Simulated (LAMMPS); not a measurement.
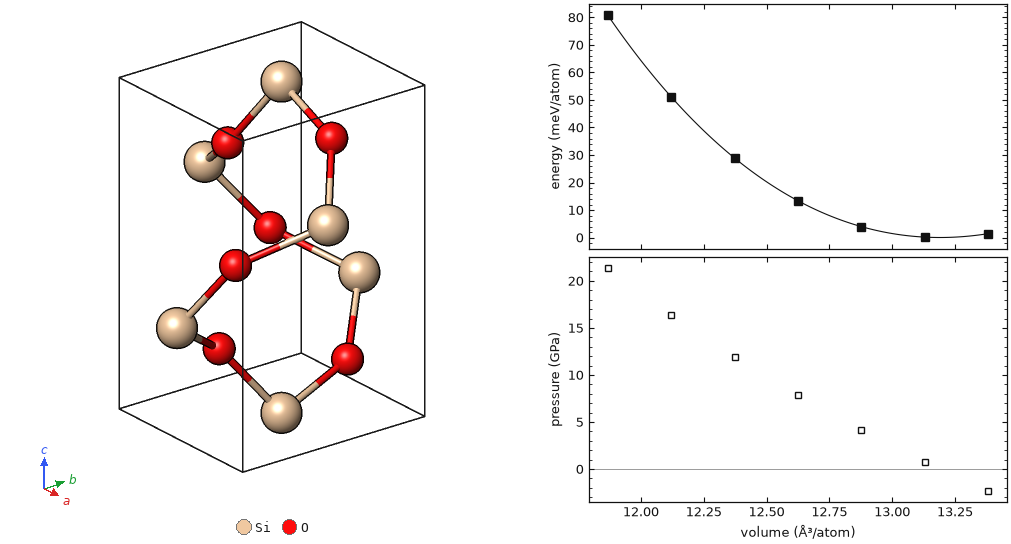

The picture above shows the energy and pressure against volume for SiO₂, space group P3_121 (No. 152). The conventional cell is drawn beside the plot.

The given structure:
```cif
data_structure
_symmetry_space_group_name_H-M 'P 1'
_symmetry_Int_Tables_number 1
_cell_length_a 4.9150
_cell_length_b 4.9150
_cell_length_c 5.4313
_cell_angle_alpha 90.000
_cell_angle_beta 90.000
_cell_angle_gamma 120.000
_cell_volume 113.63
loop_
_atom_site_label
_atom_site_type_symbol
_atom_site_fract_x
_atom_site_fract_y
_atom_site_fract_z
_atom_site_occupancy
Si1 Si 0.46891 0.00000 0.33333 1
Si2 Si 0.00000 0.46891 0.66667 1
Si3 Si 0.53109 0.53109 0.00000 1
O1 O 0.85583 0.58661 0.88178 1
O2 O 0.73078 0.14417 0.54844 1
O3 O 0.41339 0.26922 0.21511 1
O4 O 0.14417 0.73078 0.45156 1
O5 O 0.58661 0.85583 0.11822 1
O6 O 0.26922 0.41339 0.78489 1
```

Method: interatomic potential or force field; energies at scaled volumes of the given cell, shape and fractions fixed unless a setting frees them, counted from the fit's minimum, third-order Birch-Murnaghan fit (LAMMPS 22 Jul 2025 update 4).

- method: Tersoff
- potentials: SiO.tersoff

Question: Give the fitted equation-of-state parameters.

Answer: A third-order Birch–Murnaghan fit gives V0 = 13.19 Å³/atom, B0 = 165 GPa and B′ = 3.9.

Question: What does the pressure do across the range?

Answer: It falls from 21.36 GPa at volume 11.87 Å³/atom to −2.31 GPa at 13.38 Å³/atom, and changes sign near 13.19 Å³/atom.

Keep in mind: the atomic fractions, and in a volume scan the shape, are frozen while scaling, which makes layered, chain and framework solids too stiff.

The computed values:

```csv
volume (Å³/atom),energy (meV/atom),pressure (GPa)
11.87,80.93,21.36
12.12,51.22,16.42
12.37,28.92,11.94
12.62,13.38,7.86
12.88,3.97,4.14
13.13,0.14,0.76
13.38,1.40,-2.31
```

Run time: the LAMMPS run behind this took 0.22 s (wall time) on one thread of Intel Xeon 6975P-C (Granite Rapids). Launch command: `lmp -in in.lammps -log none -nocite`. The host was shared with other jobs, which can slow a run.
